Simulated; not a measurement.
The compound is GeSe₂ (space group I-42d, No. 122), taken as coordinates from a relaxation with DFT PBE, scalar-relativistic, plane waves, PAW.

```
CELL_PARAMETERS angstrom
6.06588 0.00000 0.00000
0.00000 6.06588 0.00000
0.00000 0.00000 9.64920
ATOMIC_POSITIONS crystal
Ge 0.50000 0.50000 0.00000
Ge 0.50000 0.00000 0.25000
Se 0.73383 0.25000 0.12500
Se 0.75000 0.76617 0.37500
Se 0.26617 0.75000 0.12500
Se 0.25000 0.23383 0.37500
Ge 0.00000 0.00000 0.50000
Ge 0.00000 0.50000 0.75000
Se 0.23383 0.75000 0.62500
Se 0.25000 0.26617 0.87500
Se 0.76617 0.25000 0.62500
Se 0.75000 0.73383 0.87500
```

Bonds are taken as Ge–Se below 2.7 Å; no other contact counts. Atoms with one bond or none are removed and atoms with two bonds are replaced by edges, until no such atom is left.

Derive the underlying net.

The result is a uninodal 4-connected, three-periodic net: Ge is a 4-connected node. Se becomes part of the edges. It is the dia net, known from diamond, zinc blende and cristobalite. It is a single net, without interpenetration.

| node | links | point symbol | coordination sequence |
| --- | --- | --- | --- |
| Ge | 4 | 6⁶ | 4 12 24 42 64 92 124 162 |

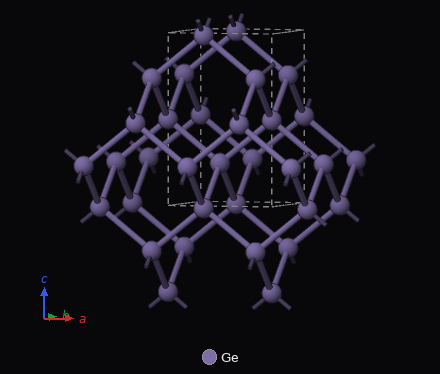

Nodes are coloured by element. Edges to nodes outside the piece are drawn as stubs.

Time and hardware: a run of the PBE cell relaxation behind this (6 atoms in its input) needed 20 s on 4 threads of Arm Neoverse V1, with a peak memory of 0.67 GiB. The command was `dft run input.yaml --threads 4 --pin off --max-ram 9216MiB --backend cpu --events-out ev --progress --plain --runs-dir out`. The host was shared, so the time is rough. The program was a development build.
